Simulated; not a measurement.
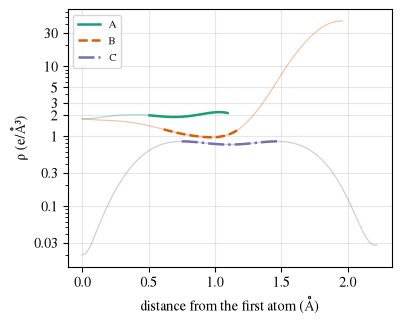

The picture shows: P₁₆H₆C₂Se (slab). Valence pseudo-density along straight lines between neighbouring atoms. Thin, pale parts lie inside the atomic spheres.

Method: DFT PBE+D3(BJ), scalar-relativistic, plane waves, PAW.

The density is the valence pseudo-density of a PAW calculation; it isn't the true density close to the nuclei.

The calculation's input:

```
crystal:
  lattice:
    - [6.6450486461, 0.0, 0.0]
    - [0.0, 8.3337236007, 0.0]
    - [0.0, 0.0, 22.1519549931]
  atoms:
    - { symbol: P, position: [0.25, 0.4640486018, 0.36114194] }
    - { symbol: P, position: [0.25, 0.9640486018, 0.36114194] }
    - { symbol: P, position: [0.75, 0.4640486018, 0.36114194] }
    - { symbol: P, position: [0.75, 0.9640486018, 0.36114194] }
    - { symbol: P, position: [0.5, 0.2859513982, 0.36114194] }
    - { symbol: P, position: [0.5, 0.7859513982, 0.36114194] }
    - { symbol: P, position: [0.0, 0.2859513982, 0.36114194] }
    - { symbol: P, position: [0.0, 0.7859513982, 0.36114194] }
    - { symbol: P, position: [0.749782559, 0.0372685553, 0.4582522339] }
    - { symbol: P, position: [0.7500068977, 0.5354645215, 0.4586783126] }
    - { symbol: P, position: [0.2503564317, 0.0383611944, 0.4580647319] }
    - { symbol: P, position: [0.2498477361, 0.5358500369, 0.4585409746] }
    - { symbol: P, position: [0.5009275669, 0.2157887054, 0.4580437374] }
    - { symbol: P, position: [0.4999114475, 0.7128000071, 0.458354954] }
    - { symbol: P, position: [-0.0003536654, 0.2150431317, 0.4583467354] }
    - { symbol: P, position: [-8.7735e-05, 0.7131355279, 0.4584779753] }
    - { symbol: C, position: [0.7249185304, -0.0587910717, 0.6113506598] }
    - { symbol: Se, position: [0.7123523334, 0.1748262403, 0.6012566436] }
    - { symbol: C, position: [0.4215500109, 0.1966983571, 0.6143585433] }
    - { symbol: H, position: [0.6253886517, -0.1160903348, 0.5783118516] }
    - { symbol: H, position: [0.8805743292, -0.0940256004, 0.6019547105] }
    - { symbol: H, position: [0.6837651909, -0.0920840067, 0.657551066] }
    - { symbol: H, position: [0.3413778033, 0.1129361502, 0.584716086] }
    - { symbol: H, position: [0.3816302681, 0.3199418004, 0.6019517238] }
    - { symbol: H, position: [0.3844121504, 0.1739847501, 0.6617607001] }
basis:
  ecutwfc: 420
kpoints:
  mp_grid: { grid: [3, 3, 1] }
hamiltonian:
  xc: pbe
  dispersion: d3bj
scf:
  occupations: { method: gaussian, width: 0.1 }
output:
  forces: true
  eigenvalues: true
  write_density: true
  volumetric_format: npy
efield:
  axis: 3
  dipole_correction: true
  ramp_width: 0.04
```

Launched as:

```sh
dft run input.yaml --threads 4 --pin off --max-ram 10240MiB --backend cpu --events-out ev --progress --plain --runs-dir out
```

**Which curve belongs to which contact (C–H, C–Se and P–P)? The first atom named is at distance zero.**

Curve A: C–H (1.10 Å): ρ at the midpoint is about 2 e/Å³. Curve B: C–Se (1.96 Å): ρ at the midpoint is about 0.96 e/Å³. Curve C: P–P (2.22 Å): ρ at the midpoint is about 0.76 e/Å³.

Run time: a run of the PBE+D3(BJ) single point behind this (25 atoms in its input) took 17 s of wall time on 4 threads of Arm Neoverse V1, with a peak memory of 2.1 GiB. The host was shared, and the program was a development build.
